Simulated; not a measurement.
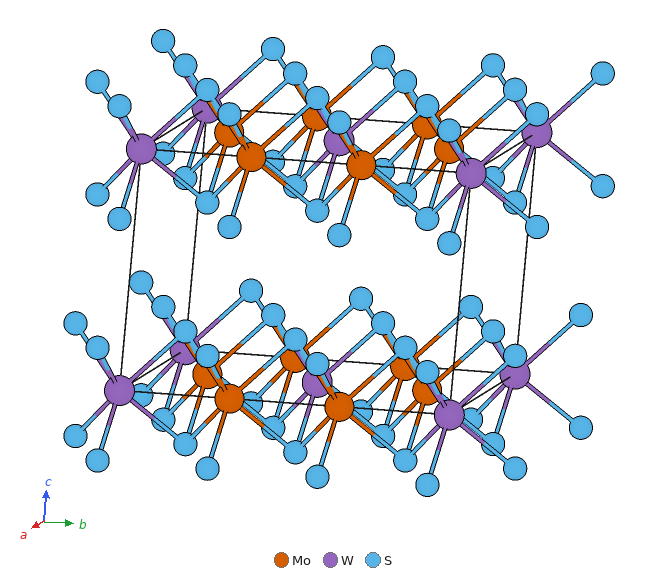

Crystal structure, ball-and-stick style, seen slightly off an axis. Lines trace the edges of the conventional unit cell. Some atoms of the next cells are drawn as well.

Mo2WS6, space group Cm (No. 8), a = 5.45 Å, b = 9.44 Å, c = 6.57 Å, α = 90.00°, β = 106.05°, γ = 90.00°.

Electronic-structure method: DFT PBEsol, scalar-relativistic, plane waves, PAW. Parameters: a cutoff energy of 420 eV, k-points about 0.25 Å⁻¹ apart, Gaussian smearing of 0.02 eV, no spin polarisation.

### Is the electronic structure metallic or gapped?

A semiconductor at this level, with a gap of 1.05 eV.

### How far is the cell from zero pressure?

The computed pressure is 0.0 GPa, close to zero.

The model was built from a structure listed in the Materials Project, with elements exchanged, so it need not be a known form of the compound. Earlier steps of the study, as a rule a relaxation of our own, may have changed the cell and positions, so they can lie some per cent off the listed ones. A calculation with the program used it as input.

Timing: the run behind this (9 atoms in its input, 3 SCF iterations) took 73 s of wall time on 2 threads of Arm Neoverse V2, with a peak memory of 0.59 GiB. The host was shared, so the time is rough. The program was a development build.
